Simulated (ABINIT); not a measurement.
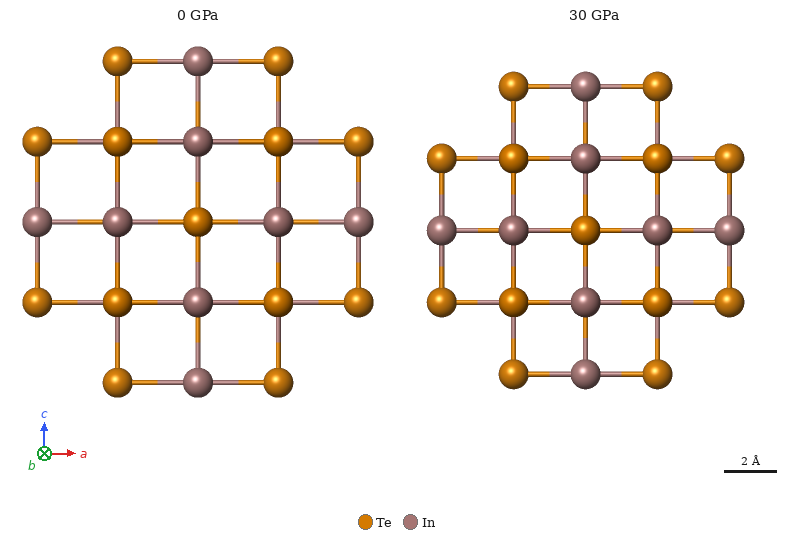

A crystal of InTe (set up in Fm-3m), relaxed (cell and atoms) at several target pressures. The picture shows the first and the last member. The picture is a ball-and-stick view of the conventional cell (4 times the calculation's cell), seen along the b axis. Lengths and directions refer to the drawn axes.

Computed with ABINIT 10.8.3: PBE, JTH PAW PBE v2.0. Set-up: plane-wave cutoff 598.7 eV; k-point mesh 8 × 8 × 8; occupations fermi-dirac; smearing width 0.05 eV; no spin polarisation.

| pressure (GPa) | volume (Å³/atom) | a (Å) |
| --- | --- | --- |
| 0 | 31.121 | 6.291 |
| 5 | 28.233 | 6.090 |
| 10 | 26.398 | 5.955 |
| 20 | ? | ? |
| 30 | 22.324 | 5.631 |

> Fill in the missing row.

Murnaghan's form V = V₀(1 + B′P/B₀)^(−1/B′), with V₀ = 31.121 Å³ from the row at zero pressure, fits the other rows with B₀ = 42.1 GPa and B′ = 4.13 (largest miss 0.024 Å³). At 20 GPa it gives 31.121 × (1 + 4.13 × 20/42.1)^(−1/4.13) = 23.926 Å³ per atom. The calculation gives 23.922 Å³/atom (a = 5.763 Å). The estimate is 0.004 Å³/atom too high. From the first member to the last: In–Te 3.145 → 2.816 Å.

The whole series:

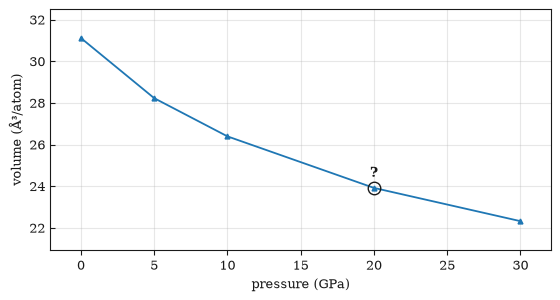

Time and hardware: 5 timed runs behind this (PBE cell relaxation; inputs of 2 atoms) took 1.7 to 2.5 min of wall time each (median 2.2 min), on one thread of Arm Neoverse V2. Launch command: `abinit run.abi > log 2>&1`. The hosts were shared with other jobs, which can slow a run.
